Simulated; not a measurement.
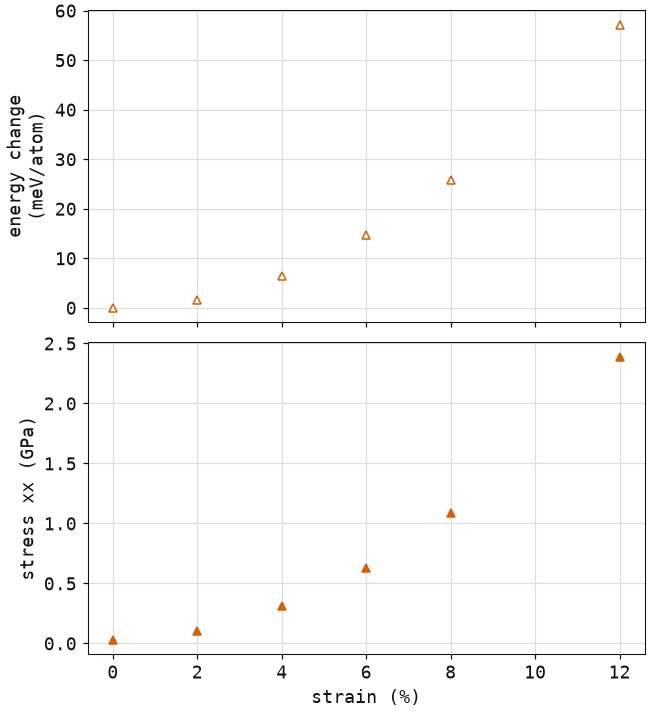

Plotted: energy change and stress xx against strain for TiAl₃, space group Pm-3m (No. 221).

Cell as given: a = 3.948 Å, b = 3.948 Å, c = 3.948 Å, α = 90.00°, β = 90.00°, γ = 90.00°; 4 atoms.

Method: energy, stress and cell of a relaxed crystal along a series of strains, atoms and what the cell freedom names relaxed within the symmetry; stress is positive in compression; plane waves with PAW datasets, Γ-centred k mesh; energies extrapolated to zero smearing. Level: PBEsol, no spin polarisation.

```tsv
setting	value
wave cutoff	420 eV
k mesh	14×14×14
occupations	Gaussian
smearing width	0.1 eV
strain kind	shear ca
cell freedom	cell held, c moved along a by strain times its height
```

Q: What does the energy change do across the range?

A: It rises from 0.00 meV/atom at strain 0 % to 57.16 meV/atom at 12 %.

Q: Read off the course of the stress xx.

A: It rises from 0.03 GPa at strain 0 % to 2.39 GPa at 12 %.

Q: Is there a gap?

A: No, the levels on the k mesh show a metal at every point.

Cost: 6 timed runs behind this (PBEsol single point; inputs of 4 atoms) took 5.5 to 44 s of wall time each (median 36 s), on one thread of Intel Xeon Platinum 8259CL (Skylake/Cascade Lake). The hosts were shared, and the program was a development build.
